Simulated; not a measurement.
Run report: VO$_{2}$, geometry relaxation (part 2 of 2)

VO$_{2}$ (6 atoms in the cell); DFT PBE, scalar-relativistic, plane waves, PAW, spin-polarised; cutoff 420 eV, 8×12×8 k-mesh, Gaussian smearing of 0.1 eV, collinear spins. The structure derives from an entry of the Crystallography Open Database.

Geometry of the input (Å; fractional positions):
```
4.5776  0.0000  0.0711
0.0000  2.8394  0.0000
-0.0737  0.0000  4.5875
V  0.0000  0.0000  0.0000
V  0.5000  0.5000  0.5000
O  0.7985  0.5000  0.1990
O  0.2015  0.5000  0.8010
O  0.7015  0.0000  0.6990
O  0.2985  0.0000  0.3010
```

Output, continued:
```
SCF iter   1: F=—  HF=-8098.759332 eV  |F-HF|=—  |Δ(HF+E_count)|=         —  Δρ=4.72e-6 (↑4.71e-6 ↓4.72e-6)  dr2=7.44e-9  dr2_m=5.03e-11  M=2.000 μB ∫|m|=2.431 μB  β_m=0.65  ethr=8.58e-8  ⟨swp⟩=3.4  Hψ=95614  notcnv=0
eigensolver tolerance schedule: the retry pair's looser diagonalisation over-reported the residual by 5770.31 of it (diagonalisation noise at 0.19 of the residual, at the tolerance the schedule requests for it); recorded, not acted on — ethr = c·dr2/N_el stays at c = 1.0e-1
preconditioner: auto → Kerker (q_TF=auto, 2.400 Å⁻¹)  [metal: Δε(μ)=0.000 eV  Ē_g=9.351 eV  σ=0.100 eV  W_gap=0.00  n_scr=10 (ndim 8)  ℏωp=28.0 eV  f_vac=0.031  D(μ)=3.12/eV (n_scr^D=38)]
spin=Collinear: Kerker preconditioning applied to the charge; magnetization (m = ρ↑ − ρ↓) channel mixes plain (no charge-response kernel on spin).
SCF iter   2: F=—  HF=-8098.759332 eV  |F-HF|=—  |Δ(HF+E_count)|=   2.92e-7  Δρ=1.96e-6 (↑1.96e-6 ↓1.89e-6)  dr2=2.01e-9  dr2_m=6.72e-11  M=2.000 μB ∫|m|=2.431 μB  β_m=0.63  ethr=1.49e-11  ⟨swp⟩=2.7  Hψ=29139  notcnv=0
SCF iter   3: F=—  HF=-8098.759332 eV  |F-HF|=—  |Δ(HF+E_count)|=   4.43e-9  Δρ=7.51e-7 (↑7.51e-7 ↓6.75e-7)  dr2=3.79e-10  dr2_m=1.38e-11  M=2.000 μB ∫|m|=2.431 μB  β_m=0.69  ethr=4.02e-12  ⟨swp⟩=2.0  Hψ=23179  notcnv=0
SCF iter   4: F=—  HF=-8098.759332 eV  |F-HF|=—  |Δ(HF+E_count)|=  8.57e-10  Δρ=4.10e-7 (↑4.10e-7 ↓2.09e-7)  dr2=2.20e-10  dr2_m=1.94e-11  M=2.000 μB ∫|m|=2.431 μB  β_m=0.85  ethr=1.00e-12  ⟨swp⟩=2.0  Hψ=22857  notcnv=0
SCF iter   5: F=—  HF=-8098.759332 eV  |F-HF|=—  |Δ(HF+E_count)|=  9.46e-11  Δρ=2.00e-7 (↑2.00e-7 ↓1.19e-7)  dr2=9.10e-11  dr2_m=2.45e-12  M=2.000 μB ∫|m|=2.431 μB  β_m=0.92  ethr=1.00e-12  ⟨swp⟩=2.1  Hψ=20849  notcnv=0
SCF iter   6: F=—  HF=-8098.759332 eV  |F-HF|=—  |Δ(HF+E_count)|=  1.09e-11  Δρ=9.01e-8 (↑9.01e-8 ↓8.01e-8)  dr2=2.12e-11  dr2_m=1.52e-13  M=2.000 μB ∫|m|=2.431 μB  β_m=0.96  ethr=1.00e-12  ⟨swp⟩=2.1  Hψ=19369  notcnv=0
SCF iter   7: F=—  HF=-8098.759332 eV  |F-HF|=—  |Δ(HF+E_count)|=  3.64e-12  Δρ=4.69e-8 (↑4.69e-8 ↓2.08e-8)  dr2=1.53e-12  dr2_m=2.84e-13  M=2.000 μB ∫|m|=2.431 μB  β_m=0.98  ethr=1.00e-12  ⟨swp⟩=1.0  Hψ=15232  notcnv=0
SCF iter   8: F=—  HF=-8098.759332 eV  |F-HF|=—  |Δ(HF+E_count)|=  3.64e-12  Δρ=2.89e-8 (↑2.89e-8 ↓9.52e-9)  dr2=9.03e-13  dr2_m=8.93e-14  M=2.000 μB ∫|m|=2.431 μB  β_m=0.99  ethr=1.00e-12  ⟨swp⟩=1.0  Hψ=15232  notcnv=0
SCF iter   9: F=-8098.759332 eV  HF=-8098.759332 eV  |F-HF|=3.64e-12  |Δ(HF+E_count)|=  1.82e-12  Δρ=5.49e-8 (↑5.49e-8 ↓9.41e-9)  dr2=4.17e-12  dr2_m=3.31e-13  M=2.000 μB ∫|m|=2.431 μB  ethr=1.00e-12  ⟨swp⟩=3.1  Hψ=50777  notcnv=0
SCF 4 converged in 9 iterations: F = -8098.759332 eV  dr2 = 4.17e-12
relax step   4: F+E_penalty+E_count = -8098.75933200 eV  Δ(F+E_penalty+E_count) = +5.749e-5 eV  max|allowed force component| = 1.225e-3 eV/Å  Δτ_max = 0.0000 Å  P = +0.003 GPa  Ω = 59.633 Å³  stress off target by 3.29e-2 GPa  SCF on the basis re-selected at this cell (its energy is not comparable with the rows above)  (9 SCF iters)
```

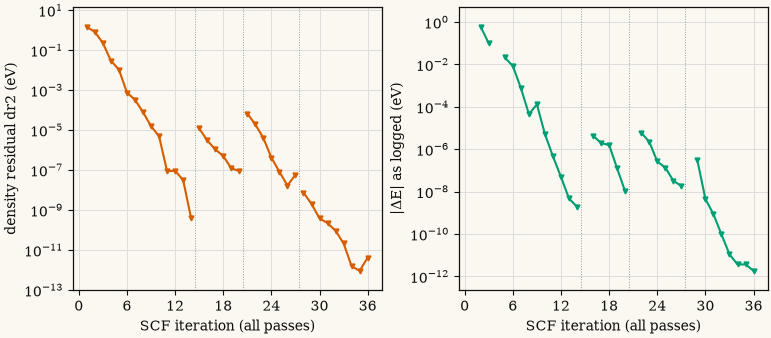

Figure 1. Convergence of the self-consistent field: density residual dr2 and size of the energy change against the SCF iteration. The dotted lines part the SCF passes of the relaxation: geometry steps, rejected trials and re-solves on a re-selected basis. The passes take 14, 6, 7 and 9 iterations.

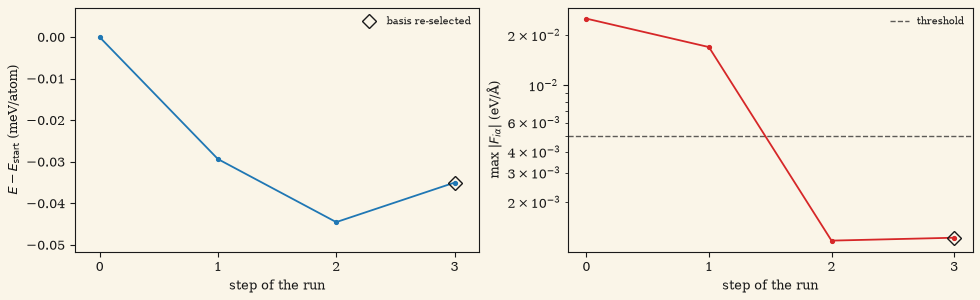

Figure 2. Progress of the relaxation, step by step (the first geometry is step 0 here and step 1 in the log). Over 2 geometry steps the energy falls by next to nothing (0.0 meV per atom). The largest force component goes from 0.025 to 0.0012 eV/Å. Pressure: −0.14 GPa at the start and 0.00 GPa at the end. The largest moves relative to the cell, 0.007 Å, are those of O3, O4, O5 and O6. V stays in place. The space group (tolerance 0.01 Å) goes from Pnnm (No. 58) to P4_2/mnm (No. 136). A last SCF at the same geometry on a re-selected plane-wave basis shifts the energy by +0.0 meV per atom. (Atoms are counted from 1 in the order of the input.)

```
basis re-selected at this cell: Δ(F+E_penalty+E_count) = +5.749e-5 eV, ΔP = -0.001 GPa vs the last step (what re-selecting the basis moved, of the pressure what is left beyond the Pulay correction that the steps carried, after the strain that the cell walked since its last selection, with what the two solves' SCF thresholds leave and, on support functions, any second-order correction that the steps lacked; it is no measure of the basis error at this ecutwfc). This SCF's stress stands 3.29e-2 GPa from its target on what of the cell is left free (relax.cell.stress_tol is 5.00e-2 GPa) and its largest allowed force component is 1.22e-3 eV/Å (relax.f_tol is 5.00e-3 eV/Å): within both
SCF converged after 9 iterations
Magnetization: 1.9997 μB (25.9998 up, 24.0002 down)
Absolute magnetization: 2.4314 μB (∫|ρ↑−ρ↓|, with the PAW one-centre terms)
Spin contamination: 0.0410 ħ² per cell (⟨S²⟩ above its minimum at these occupations)
Per-site moments (μB) at R_I (Å): [(0.8329376413463445, 0.79287738205299), (0.8329495121686381, 0.7929239293205768), (-0.04736351431699826, 0.7928773820529901), (-0.04736351431699821, 0.79287738205299), (-0.04737135935327576, 0.7929239293205768), (-0.04737135935327579, 0.7929239293205769)]
Free energy (F): -8098.759332 eV
Harris-Foulkes:  -8098.759332 eV  (|F-HF|=3.64e-12)
Internal energy: -8098.743730 eV  (E = F + TS)
E sigma→0 (E₀):  -8098.751531 eV
Entropy (-TS):   -0.015602 eV (-2.600 meV/atom)
Fermi energy:    10.843670 eV
--- Per-component energies (eV) ---
  E_band       = -451.650510
  E_kinetic    = 1369.106223
  E_local      = -3589.407616  (includes V_loc(G=0)·N_el)
  E_nonlocal   = 91.921795
  E_hartree    = 1455.191729
  E_xc         = -555.166895
  E_vxc        = -706.231409  (∫ρ·V_xc dr)
  E_paw        = -2851.386979  (= ΣΔE_a)
  E_vpaw       = -527.433343  (= ΣTr[D̂ρ^β])
  E_aug_tail   = 0.010401  (compensation charges beyond the density's cutoff)
  E_ewald      = -4019.012388
  E_smearing   = -0.015602  (= −TS)
  E_closure    = 0.000000  (closes the sum)
  Σ components = -8098.759332   (vs F -8098.759332, Δ=0.00e0)
--- Forces (eV/Å), atoms counted from 1 ---
  atom   1  V      0.00000000     0.00000000     0.00000000
  atom   2  V      0.00000000     0.00000000     0.00000000
  atom   3  O     -0.00075990    -0.00000000     0.00122451
  atom   4  O      0.00075990     0.00000000    -0.00122451
  atom   5  O     -0.00058995     0.00000000     0.00074891
  atom   6  O      0.00058995    -0.00000000    -0.00074891
  max |Σ_I F_I| component: 1.08e-19 eV/Å
--- Stress (GPa, compression-positive) ---
        0.022289       0.000000      -0.021942
        0.000000      -0.002071      -0.000000
       -0.021942      -0.000000      -0.012281
  P = ⅓ Tr σ = 0.0026 GPa (0.026 kbar)
--- Band table (eV; the first three rows and the last of 476) ---
  k-point 0 ↑: bands = ["-55.2186", "-55.2101", "-29.0438", "-29.0435", "-28.9631", "-28.9612", "-28.9611", "-28.9443", "-9.1433", "-7.7195", "-7.2383", "-7.2371", "3.1057", "3.7149", "4.1272", "5.4966", "5.4985", "6.4474", "6.4511", "7.4509", "8.7994", "8.9214", "8.9230", "9.3149", "9.8244", "10.0566", "10.5093", "10.5100", "10.6198", "12.6216", "12.7348", "14.8798"]
  k-point 1 ↑: bands = ["-55.2182", "-55.2104", "-29.0408", "-29.0404", "-28.9645", "-28.9643", "-28.9624", "-28.9450", "-9.0882", "-7.7408", "-7.2859", "-7.2493", "3.2135", "3.7710", "4.2310", "5.5056", "5.5120", "6.3371", "6.4048", "7.4422", "8.5125", "8.6471", "8.7494", "9.3164", "9.9490", "10.2190", "10.5839", "10.6397", "10.7607", "12.6628", "12.7650", "14.8318"]
  k-point 2 ↑: bands = ["-55.2173", "-55.2113", "-29.0324", "-29.0316", "-28.9739", "-28.9732", "-28.9603", "-28.9471", "-8.9286", "-7.8432", "-7.3715", "-7.2827", "3.4877", "3.9145", "4.5569", "5.5282", "5.5444", "6.0693", "6.2531", "7.4423", "7.7194", "8.3155", "8.5218", "9.1651", "10.1728", "10.4459", "10.7715", "10.8958", "11.0766", "12.4652", "13.1739", "14.7142"]
  k-point 237 ↓: bands = ["-54.0722", "-54.0722", "-28.2531", "-28.2528", "-27.8771", "-27.8769", "-27.8279", "-27.8278", "-7.7305", "-7.7296", "-7.5047", "-7.5036", "4.4324", "4.4326", "4.4642", "4.4642", "5.6945", "5.6948", "6.1767", "6.1770", "7.9857", "7.9869", "8.5855", "8.5857", "11.8937", "11.8941", "12.3169", "12.3172", "12.6265", "12.6270", "14.8721", "14.8725"]
--- Relaxed structure (3 steps of the walk, 3 accepted, 1 SCFs on fresh bases) ---
  F+E_penalty+E_count = -8098.75933200 eV   max|allowed force component| = 1.225e-3 eV/Å   (the final SCF, on the basis selected at the relaxed cell)
  cell:  # Å, volume = 59.6325 Å³
    - [4.581807877446407, 0.0, 0.07261085691929284]
    - [0.0, 2.838334269998765, 0.0]
    - [-0.07219944254131273, 0.0, 4.584315279187625]
  atoms:
    - { symbol: V, position: [7.385938966906431e-21, 0.0, -3.162626287214454e-20] }
    - { symbol: V, position: [0.5, 0.49999999999999994, 0.5000000000000001] }
    - { symbol: O, position: [0.7998225375727389, 0.49999999999999994, 0.1998138069633102] }
    - { symbol: O, position: [0.20017746242726128, 0.49999999999999994, 0.8001861930366901] }
    - { symbol: O, position: [0.7001915278925244, 0.0, 0.6998120008218204] }
    - { symbol: O, position: [0.2998084721074755, 0.0, 0.3001879991781799] }
--- Löwdin populations: 6 sites ---
  site symbol       q [e]    m [muB]
     0      V     11.6432     1.1146
     1      V     11.6433     1.1146
     2      O      6.6382    -0.0614
     3      O      6.6382    -0.0614
     4      O      6.6383    -0.0614
     5      O      6.6383    -0.0614
  spilling = 0.003211 (of n_electrons = 50.000000)
```

File populations.tsv:
```
# site	symbol	l	j	q_up	q_dn
# orbitals = lowdin
# n_electrons = 50.000000
# spilling = 0.003211
0	V	0_3S	-	0.994103	0.994185
0	V	0_4S	-	0.196649	0.186421
0	V	1_3P	-	2.994719	2.994853
0	V	2_3D	-	2.193470	1.088837
1	V	0_3S	-	0.994103	0.994186
1	V	0_4S	-	0.196650	0.186427
1	V	1_3P	-	2.994720	2.994853
1	V	2_3D	-	2.193462	1.088857
2	O	0_2S	-	0.887356	0.888034
2	O	1_2P	-	2.401032	2.461788
3	O	0_2S	-	0.887356	0.888034
3	O	1_2P	-	2.401032	2.461788
4	O	0_2S	-	0.887376	0.888053
4	O	1_2P	-	2.401043	2.461806
5	O	0_2S	-	0.887376	0.888053
5	O	1_2P	-	2.401043	2.461806
```

Trajectory as extended XYZ (Å, eV, eV/Å), 4 frames, from step=1 to step=4:
```
6
Lattice="4.5776 0.0000 0.0711 0.0000 2.8394 0.0000 -0.0737 0.0000 4.5875" Properties=species:S:1:pos:R:3:forces:R:3 step=1 energy=-8098.75912 pressure_GPa=-0.14
V     0.0000    0.0000    0.0000    0.0000   0.0000   0.0000
V     2.2520    1.4197    2.3293    0.0000   0.0000   0.0000
O     3.6406    1.4197    0.9698    0.0252   0.0000  -0.0149
O     0.8633    1.4197    3.6888   -0.0252   0.0000   0.0149
O     3.1596    0.0000    3.2565   -0.0220   0.0000  -0.0117
O     1.3443    0.0000    1.4021    0.0220   0.0000   0.0117
6
Lattice="4.5777 0.0000 0.0718 0.0000 2.8392 0.0000 -0.0730 0.0000 4.5867" Properties=species:S:1:pos:R:3:forces:R:3 step=2 energy=-8098.75930 pressure_GPa=-0.05
V     0.0000    0.0000    0.0000    0.0000   0.0000   0.0000
V     2.2524    1.4196    2.3292    0.0000   0.0000   0.0000
O     3.6422    1.4196    0.9709    0.0170   0.0000  -0.0088
O     0.8625    1.4196    3.6876   -0.0170   0.0000   0.0088
O     3.1588    0.0000    3.2572   -0.0162   0.0000  -0.0090
O     1.3460    0.0000    1.4013    0.0162   0.0000   0.0090
6
Lattice="4.5818 0.0000 0.0726 0.0000 2.8383 0.0000 -0.0722 0.0000 4.5843" Properties=species:S:1:pos:R:3:forces:R:3 step=3 energy=-8098.75939 pressure_GPa=0.00
V     0.0000    0.0000    0.0000    0.0000   0.0000   0.0000
V     2.2548    1.4192    2.3285    0.0000   0.0000   0.0000
O     3.6502    1.4192    0.9741   -0.0007   0.0000   0.0012
O     0.8594    1.4192    3.6828    0.0007   0.0000  -0.0012
O     3.1576    0.0000    3.2590   -0.0005   0.0000   0.0008
O     1.3520    0.0000    1.3979    0.0005   0.0000  -0.0008
6
Lattice="4.5818 0.0000 0.0726 0.0000 2.8383 0.0000 -0.0722 0.0000 4.5843" Properties=species:S:1:pos:R:3:forces:R:3 step=4 energy=-8098.75933 pressure_GPa=0.00
V     0.0000    0.0000    0.0000    0.0000   0.0000   0.0000
V     2.2548    1.4192    2.3285    0.0000   0.0000   0.0000
O     3.6502    1.4192    0.9741   -0.0008   0.0000   0.0012
O     0.8594    1.4192    3.6828    0.0008   0.0000  -0.0012
O     3.1576    0.0000    3.2590   -0.0006   0.0000   0.0007
O     1.3520    0.0000    1.3979    0.0006   0.0000  -0.0007
```

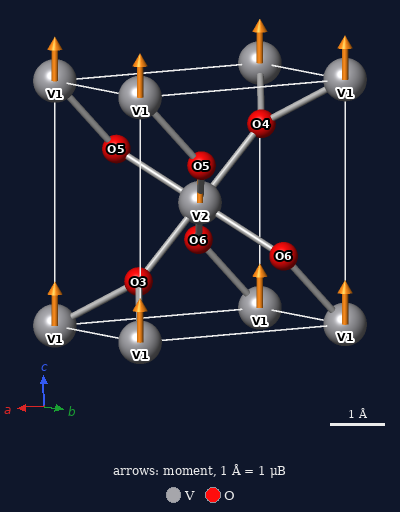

Figure 3. Magnetic moments of the sites as orange arrows (ball-and-stick view of the cell of the calculation, seen at an oblique angle; atoms are numbered from 1 in the order of the input); small moments hardly show. The run is collinear, so the axis drawn is arbitrary. Site moments: V1, V2 (0.83 μB). They are counted near the atoms and needn't add up to the moment of the cell.

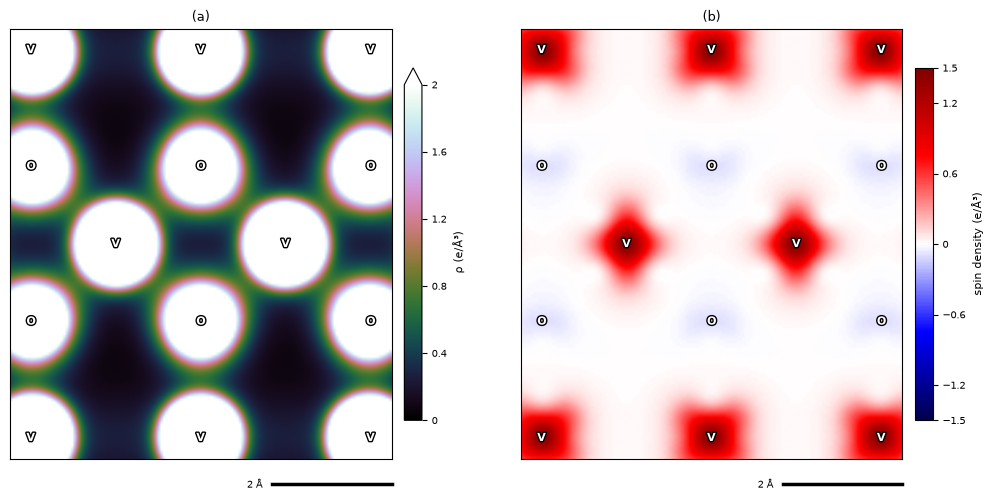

Figure 4. (a) valence pseudo-density; (b) spin density (up minus down) on the (11̄0) plane of the conventional cell. V–O (1.94 Å): ρ is about 0.69 e/Å³ halfway. Away from the nuclei the density in this plane falls to 0.07 e/Å³ at its lowest. The cell of the calculation (6 atoms) carries 2.0 μB net. The plotted fields are those of the smooth pseudo-waves, so they aren't physical inside the PAW spheres.

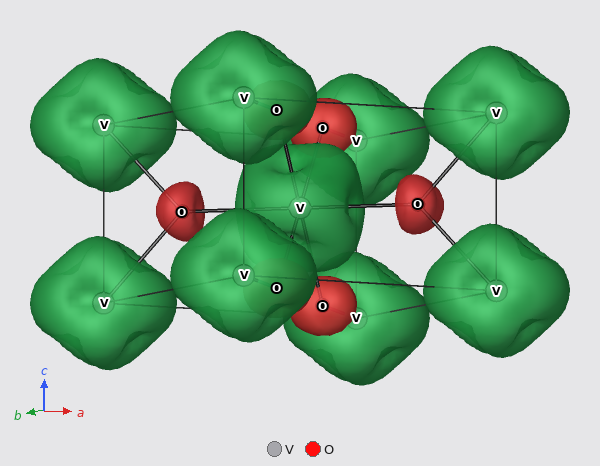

Figure 5. Isosurfaces of the spin density at +0.04 (green) and −0.04 e/Å³ (red), seen at an oblique angle. Sticks mark near contacts. The outline is the cell set on symmetry axes. The cell of the calculation (6 atoms) carries 2.0 μB net.

Summary:

```csv
quantity,value
outcome,converged
space group (tolerance 0.01 Å),Pnnm (58) → P4₂/mnm (136)
electrons treated,50
free energy,−8098.7593 eV
Fermi energy,10.844 eV
gap on the k-point mesh,none (metallic)
net moment of the cell,2.00 μB
integrated absolute moment,2.43 μB
pressure,0.00 GPa
final volume,59.63 Å³
largest force (length of the vector) at the end,0.001 eV/Å
final cell,"a = 4.582 Å, b = 2.838 Å, c = 4.585 Å, α = 90.00°, β = 89.99°, γ = 90.00°"
wall time,6.4 min
peak memory,0.93 GiB
```
